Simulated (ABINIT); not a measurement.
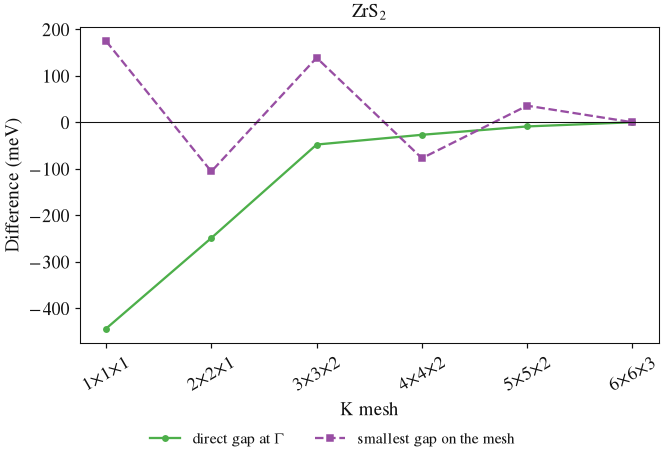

Gaps of ZrS$_{2}$, space group P1 (No. 1), 3 atoms in the cell, atoms moved at random, drawn with an rms of 0.05 Å (a = 3.69 Å, b = 3.69 Å, c = 6.04 Å, α = 90.00°, β = 90.00°, γ = 120.00°) as the k mesh is raised, all else fixed. The plot shows differences from the last run. Method: r2SCAN, JTH PAW PBE v2.0, no spin polarisation, no spin-orbit coupling, 653 eV cutoff, Gaussian smearing of 0.1 eV (ABINIT 10.8.3 (patched build)).

### How well are these gaps converged with the k mesh?

The direct gap at Γ starts −444 meV from the last run and still moves by 9 meV in the last step, from 5×5×2 to 6×6×3. The smallest gap on the mesh also hangs on how near the points fall to the band edges: over the last three meshes it lies between 1.212 and 1.325 eV, so it isn't settled to 10 meV.

```
k mesh  direct gap at Γ (eV)  smallest gap on the mesh (eV)
 1×1×1                 1.463                          1.464
 2×2×1                 1.658                          1.183
 3×3×2                 1.859                          1.428
 4×4×2                 1.880                          1.212
 5×5×2                 1.898                          1.325
 6×6×3                 1.907                          1.289
```

The PAW data sets were made with another functional. LDA, GGA and most meta-GGA functionals understate gaps. The cell is a database's computed one.

Run times: 6 timed runs behind this (r2SCAN single point; inputs of 3 atoms) took 44 s to 6.9 min of wall time each (median 2.3 min), on one thread of Intel Xeon Platinum 8259CL (Skylake/Cascade Lake). Launch command: `abinit run.abi > log 2>&1`. The hosts were shared with other jobs.
